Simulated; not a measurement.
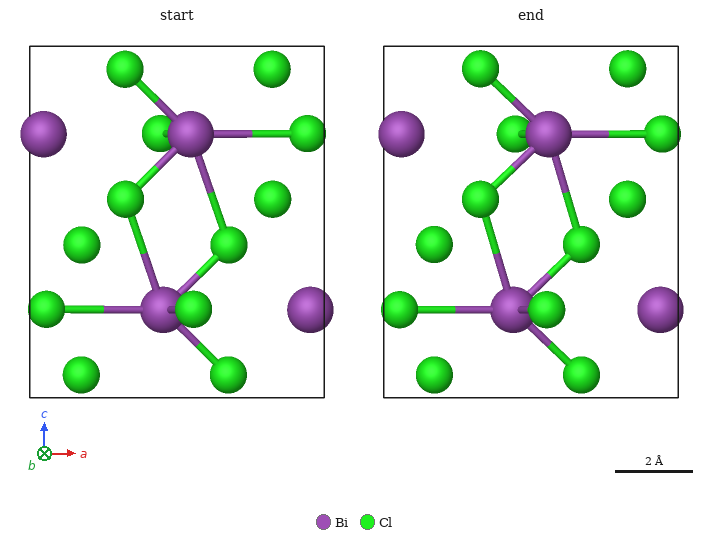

The structure of solid BiCl$_{3}$ (set up in Pna2_1) before (left) and after (right) a relaxation, at one scale.

The picture is a ball-and-stick view of the cell of the calculation, seen along the b axis.

All numbers below come from DFT, PBE, plane-wave PAW, default files, scalar-relativistic. Settings: plane-wave cutoff 420 eV; k-point mesh 4 × 5 × 3; occupations fermi dirac; smearing width 0.01 eV; no spin polarisation; atoms relaxed in a fixed cell; force threshold 0.02 eV/Å; at most 60 steps.

> Describe what moved and what it gained.

The largest moves, 0.11 Å, are those of Bi atoms. By element the largest moves are Bi 0.11 Å, Cl 0.07 Å. The cell stays as it was. Near-neighbour distances that change, for instance: Bi–Cl 3.235 → 3.131 Å, Bi–Cl 2.520 → 2.592 Å, Bi–Cl 2.464 → 2.524 Å, Bi–Cl 3.232 → 3.181 Å. Bond angles that change, for instance: Cl–Bi–Cl 84.3° → 82.0°. The space group (tolerance 0.01 Å) goes from Pna2_1 (No. 33) to Pnma (No. 62). The energy falls by 0.150 eV per cell of the calculation in 3 accepted moves (4 points after the start). The largest force component goes from 0.63 to 0.015 eV/Å. The line search rejected the trial step at point 3 of the run, counted from 0. Cost: 2.3 min on 4 threads of Arm Neoverse N1 (shared host), peak memory 1.5 GiB.
